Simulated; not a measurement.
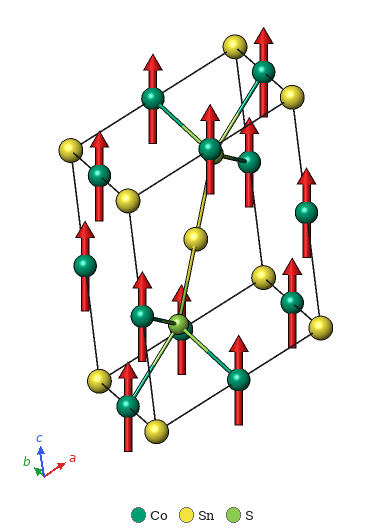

Ball-and-stick drawing of the structure, looking slightly off an axis. Atoms at the boundary of the simulation cell (the box) are drawn once for each face, edge or corner they touch. Arrows are the site magnetic moments above 0.25 μB (those induced on non-metal atoms are left out); longer means larger, and red and blue are up and down (without spin-orbit coupling the axis itself is arbitrary).

This is the state reached for Co3Sn2S2. All computed values are from the program, DFT PBEsol, scalar-relativistic, plane waves, PAW. Settings: an energy cutoff of 420 eV, a 12×12×12 k-point grid, Gaussian smearing of 0.1 eV, collinear spins.

Q: What do the arrows say about the order?

A: Ferromagnetic (within this cell). Site moments: 3 Co +0.3 μB. The net spin moment of the whole cell is 1.0 μB.

Provenance: a structure based on an entry of the Crystallography Open Database. It was relaxed at fixed volume with DFT PBEsol, scalar-relativistic, plane waves, PAW.

At this level of theory the run's own cell isn't at rest (stretched, at -6 GPa), so its distances can differ from those at equilibrium, the more so the softer the solid, and its magnetic state may change on relaxation.

The PBEsol fixed-volume relaxation behind this (7 atoms in its input) needed 3.8 min on 2 threads of Intel Xeon 6975P-C (Granite Rapids), with a peak memory of 1.7 GiB. Command: `dft run input.yaml --threads 2 --pin off --max-ram 5120MiB --backend cpu --events-out ev --progress --plain --runs-dir out`. The host was shared, so the time is rough. The program was a development build.
